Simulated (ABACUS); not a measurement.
**Single-point calculation at one volume of an equation of state, with input and output: ZrSe2 (part 2 of 3)**

ZrSe2 (3 atoms in the cell); Kohn-Sham DFT of a periodic cell, PBE, spin-orbit coupling, PseudoDojo NC FR 0.4 PBE standard, no spin polarisation (ABACUS 3.10.1); cutoff 1360.57 eV, 5×5×3 k-mesh, fermi-dirac of 0.05 eV. The structure derives from an entry of the Crystallography Open Database. It belongs to a series of runs on one base structure; here: volume scaled by 0.98.

Geometry of the input (Å; fractional positions):
```
3.7725  0.0000  0.0000
-1.8863  3.2671  0.0000
0.0000  0.0000  6.1504
Zr 0.0000  0.0000  0.0000
Se 0.6667  0.3333  0.7500
Se 0.3333  0.6667  0.2500
```

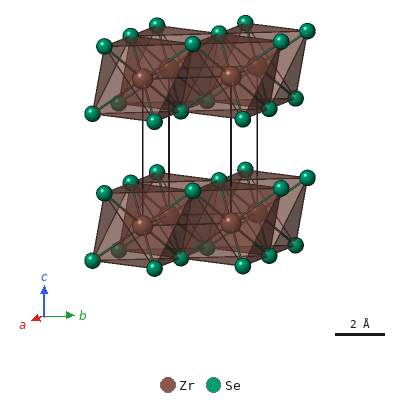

Figure 1. The structure as given in the input (polyhedral view of the cell of the calculation, seen slightly off an axis; polyhedra are completed across the faces of the cell).

Output, continued
```
 SETUP SEARCHING RADIUS FOR PROGRAM TO SEARCH ADJACENT ATOMS
                  longest orb rcut (Bohr) = 8
   longest nonlocal projector rcut (Bohr) = 1.94
                     search radius (Bohr) = 19.9
              searching radius is (Bohr)) = 19.9
         searching radius unit is (Bohr)) = 1.89
                         PeriodicBoundary = 1
                        Radius(unit:lat0) = 10.5
                                   glayer = [ 5, 5, 3 ]
                             glayer_minus = [ 4, 4, 2 ]

Find the coordinate range of the input atom(unit:lat0).
                                  min_tau = [ -22.6, -13.1, -12.3 ]
                                  max_tau = [ 24.5, 15.2, 16.9 ]
                                BoxNumber = [ 9, 9, 5 ]

 SETUP EXTENDED REAL SPACE GRID FOR GRID INTEGRATION
                          real space grid = [ 45, 45, 75 ]
                 big cell numbers in grid = [ 9, 9, 15 ]
             meshcell numbers in big cell = [ 5, 5, 5 ]
                        extended fft grid = [ 12, 12, 11 ]
                dimension of extened grid = [ 34, 34, 38 ]
                            UnitCellTotal = 75
              Atom number in sub-FFT-grid = 3
    Local orbitals number in sub-FFT-grid = 124
                                ParaV.nnr = 130692
                                 init_chg = atomic

 LCAO ALGORITHM --------------- ION=   1  ELEC=   1--------------------------------
total magnetism (Bohr mag/cell)	-1.99256e-16	-1.06911e-16	-1.86489e-15
       absolute magnetism (Bohr mag/cell) = 3.21447e-15

 Density error is 0.0443754645546
----------------------------------------------------------
     Energy           Rydberg                 eV
----------------------------------------------------------
 E_KohnSham     -586.3553760974      -7977.7741678575
 E_Harris       -583.9388107106      -7944.8951090070
 E_Fermi        0.6964086642         9.4751259702
----------------------------------------------------------

 LCAO ALGORITHM --------------- ION=   1  ELEC=   2--------------------------------
total magnetism (Bohr mag/cell)	-2.05347e-16	1.55517e-17	-1.40932e-15
       absolute magnetism (Bohr mag/cell) = 3.90813e-15

 Density error is 0.0208350578848
----------------------------------------------------------
     Energy           Rydberg                 eV
----------------------------------------------------------
 E_KohnSham     -586.3627604018      -7977.8746364737
 E_Harris       -585.4695053545      -7965.7212780624
 E_Fermi        0.6997753414         9.5209319623
----------------------------------------------------------

 LCAO ALGORITHM --------------- ION=   1  ELEC=   3--------------------------------
total magnetism (Bohr mag/cell)	-1.44228e-16	-3.87936e-16	1.90763e-15
       absolute magnetism (Bohr mag/cell) = 3.74322e-15

 Density error is 0.0100964892181
----------------------------------------------------------
     Energy           Rydberg                 eV
----------------------------------------------------------
 E_KohnSham     -586.3642200281      -7977.8944957077
 E_Harris       -586.0580263268      -7973.7285166780
 E_Fermi        0.7064113794         9.6112198925
----------------------------------------------------------

 LCAO ALGORITHM --------------- ION=   1  ELEC=   4--------------------------------
total magnetism (Bohr mag/cell)	-5.37454e-16	2.84201e-16	-4.72223e-16
       absolute magnetism (Bohr mag/cell) = 2.42241e-15

 Density error is 0.00243584795905
----------------------------------------------------------
     Energy           Rydberg                 eV
----------------------------------------------------------
 E_KohnSham     -586.3644892009      -7977.8981579922
 E_Harris       -586.4514467388      -7979.0812759911
 E_Fermi        0.7100281616         9.6604287384
----------------------------------------------------------

 LCAO ALGORITHM --------------- ION=   1  ELEC=   5--------------------------------
total magnetism (Bohr mag/cell)	-1.0129e-16	5.2033e-17	5.50615e-17
       absolute magnetism (Bohr mag/cell) = 2.894e-15

 Density error is 0.000577958019558
----------------------------------------------------------
     Energy           Rydberg                 eV
----------------------------------------------------------
 E_KohnSham     -586.3645597855      -7977.8991183440
 E_Harris       -586.3307349646      -7977.4389080467
 E_Fermi        0.7105046503         9.6669116993
----------------------------------------------------------

 LCAO ALGORITHM --------------- ION=   1  ELEC=   6--------------------------------
total magnetism (Bohr mag/cell)	-6.52766e-17	3.77899e-16	5.6129e-16
       absolute magnetism (Bohr mag/cell) = 3.76586e-15

 Density error is 0.000291678254749
----------------------------------------------------------
     Energy           Rydberg                 eV
----------------------------------------------------------
 E_KohnSham     -586.3645636426      -7977.8991708230
 E_Harris       -586.3690485362      -7977.9601909311
 E_Fermi        0.7106362631         9.6687023833
----------------------------------------------------------

 LCAO ALGORITHM --------------- ION=   1  ELEC=   7--------------------------------
total magnetism (Bohr mag/cell)	1.5397e-16	-2.80655e-16	1.6252e-15
       absolute magnetism (Bohr mag/cell) = 3.75771e-15

 Density error is 4.23701646741e-05
----------------------------------------------------------
     Energy           Rydberg                 eV
----------------------------------------------------------
 E_KohnSham     -586.3645654709      -7977.8991956989
 E_Harris       -586.3618435000      -7977.8621613848
 E_Fermi        0.7106996028         9.6695641650
----------------------------------------------------------

 LCAO ALGORITHM --------------- ION=   1  ELEC=   8--------------------------------
total magnetism (Bohr mag/cell)	9.92258e-17	-9.66244e-17	-6.98459e-16
       absolute magnetism (Bohr mag/cell) = 3.15546e-15

 Density error is 5.66481823035e-06
----------------------------------------------------------
     Energy           Rydberg                 eV
----------------------------------------------------------
 E_KohnSham     -586.3645654871      -7977.8991959189
 E_Harris       -586.3641450066      -7977.8934749874
 E_Fermi        0.7107181044         9.6698158917
----------------------------------------------------------

 LCAO ALGORITHM --------------- ION=   1  ELEC=   9--------------------------------
total magnetism (Bohr mag/cell)	-3.21705e-16	8.51811e-16	-1.11669e-15
       absolute magnetism (Bohr mag/cell) = 3.2471e-15

 Density error is 2.2698498912e-06
----------------------------------------------------------
     Energy           Rydberg                 eV
----------------------------------------------------------
 E_KohnSham     -586.3645654878      -7977.8991959286
 E_Harris       -586.3645192381      -7977.8985666687
 E_Fermi        0.7107231848         9.6698850137
----------------------------------------------------------

 LCAO ALGORITHM --------------- ION=   1  ELEC=  10--------------------------------
total magnetism (Bohr mag/cell)	-2.35337e-16	1.11184e-17	-8.81637e-16
       absolute magnetism (Bohr mag/cell) = 3.60155e-15

 Density error is 4.39350765405e-07
----------------------------------------------------------
     Energy           Rydberg                 eV
----------------------------------------------------------
 E_KohnSham     -586.3645654878      -7977.8991959288
 E_Harris       -586.3645723432      -7977.8992892014
 E_Fermi        0.7107243142         9.6699003809
----------------------------------------------------------

 LCAO ALGORITHM --------------- ION=   1  ELEC=  11--------------------------------
total magnetism (Bohr mag/cell)	-4.02785e-16	-1.22536e-16	-3.06149e-16
       absolute magnetism (Bohr mag/cell) = 3.95704e-15

 Density error is 5.40285770395e-08
----------------------------------------------------------
     Energy           Rydberg                 eV
----------------------------------------------------------
 E_KohnSham     -586.3645654878      -7977.8991959280
 E_KS(sigma->0) -586.3644955730      -7977.8982446882
 E_Harris       -586.3645577246      -7977.8990903047
 E_band         -63.8579844641       -868.8324515069
 E_one_elec     -319.8813182275      -4352.2086116455
 E_Hartree      170.3602058597       2317.8695121454
 E_xc           -116.9394489936      -1591.0428272929
 E_Ewald        -319.9038642968      -4352.5153666554
 E_entropy(-TS) -0.0001398296        -0.0019024797
 E_descf        0.0000000000         0.0000000000
 E_exx          0.0000000000         0.0000000000
 E_Fermi        0.7107240669         9.6698970154
----------------------------------------------------------

 charge density convergence is achieved
 final etot is -7977.8991959 eV
 EFERMI = 9.6698970154 eV

 STATE ENERGY(eV) AND OCCUPATIONS    NSPIN == 4
 1/75 kpoint (Cartesian) = 0.0000 0.0000 0.0000 (2145 pws)
       1       -40.0630      0.0133333
       2       -40.0630      0.0133333
       3       -38.0530      0.0133333
       4       -38.0530      0.0133333
       5       -38.0529      0.0133333
       6       -38.0529      0.0133333
       7       -38.0529      0.0133333
       8       -38.0529      0.0133333
       9       -38.0528      0.0133333
      10       -38.0528      0.0133333
      11       -37.1622      0.0133333
      12       -37.1622      0.0133333
      13       -37.1622      0.0133333
      14       -37.1622      0.0133333
      15       -37.1620      0.0133333
      16       -37.1620      0.0133333
      17       -37.1616      0.0133333
      18       -37.1616      0.0133333
      19       -37.1541      0.0133333
      20       -37.1541      0.0133333
      21       -37.1538      0.0133333
      22       -37.1538      0.0133333
      23       -19.2336      0.0133333
      24       -19.2336      0.0133333
      25       -17.5370      0.0133333
      26       -17.5370      0.0133333
      27       -17.4476      0.0133333
      28       -17.4476      0.0133333
      29       -3.90777      0.0133333
      30       -3.90777      0.0133333
      31       -2.58754      0.0133333
      32       -2.58754      0.0133333
      33        4.64092      0.0133333
      34        4.64092      0.0133333
      35        6.53056      0.0133333
      36        6.53056      0.0133333
      37        6.66085      0.0133333
      38        6.66085      0.0133333
      39        9.06460      0.0133333
      40        9.06460      0.0133333
      41        9.52473      0.0126402
      42        9.52473      0.0126402
      43        9.56370      0.0119094
      44        9.56370      0.0119094
      45        10.4372    2.88741e-09
      46        10.4372    2.88741e-09
      47        10.4497    2.24695e-09
      48        10.4497    2.24695e-09
      49        10.9968    3.97847e-14
      50        10.9968    3.97847e-14
      51        13.7948    1.98042e-38
      52        13.7948    1.98042e-38
      53        13.9197    1.62626e-39
      54        13.9197    1.62626e-39

 2/75 kpoint (Cartesian) = 0.053015 0.030608 0.0000 (2149 pws)
       1       -40.0595      0.0133333
       2       -40.0595      0.0133333
       3       -38.0530      0.0133333
       4       -38.0530      0.0133333
       5       -38.0528      0.0133333
       6       -38.0528      0.0133333
       7       -38.0528      0.0133333
       8       -38.0528      0.0133333
       9       -38.0522      0.0133333
      10       -38.0522      0.0133333
      11       -37.1621      0.0133333
      12       -37.1621      0.0133333
      13       -37.1620      0.0133333
      14       -37.1620      0.0133333
      15       -37.1618      0.0133333
      16       -37.1618      0.0133333
      17       -37.1611      0.0133333
      18       -37.1611      0.0133333
      19       -37.1540      0.0133333
      20       -37.1540      0.0133333
      21       -37.1538      0.0133333
      22       -37.1538      0.0133333
      23       -19.2524      0.0133333
      24       -19.2524      0.0133333
      25       -17.5489      0.0133333
      26       -17.5489      0.0133333
      27       -17.4882      0.0133333
      28       -17.4882      0.0133333
      29       -3.55561      0.0133333
      30       -3.55561      0.0133333
      31       -2.63548      0.0133333
      32       -2.63548      0.0133333
      33        5.16498      0.0133333
      34        5.16498      0.0133333
      35        6.20470      0.0133333
      36        6.20470      0.0133333
      37        6.78317      0.0133333
      38        6.78317      0.0133333
      39        7.21320      0.0133333
      40        7.21320      0.0133333
      41        8.45479      0.0133333
      42        8.45479      0.0133333
      43        9.13221      0.0133330
      44        9.13221      0.0133330
      45        10.3865    7.94829e-09
      46        10.3865    7.94829e-09
      47        11.3606    2.75186e-17
      48        11.3606    2.75186e-17
      49        11.5463    6.71085e-19
      50        11.5463    6.71085e-19
      51        13.5074    6.20049e-36
      52        13.5074    6.20049e-36
      53        13.8634    5.01822e-39
      54        13.8634    5.01822e-39
```
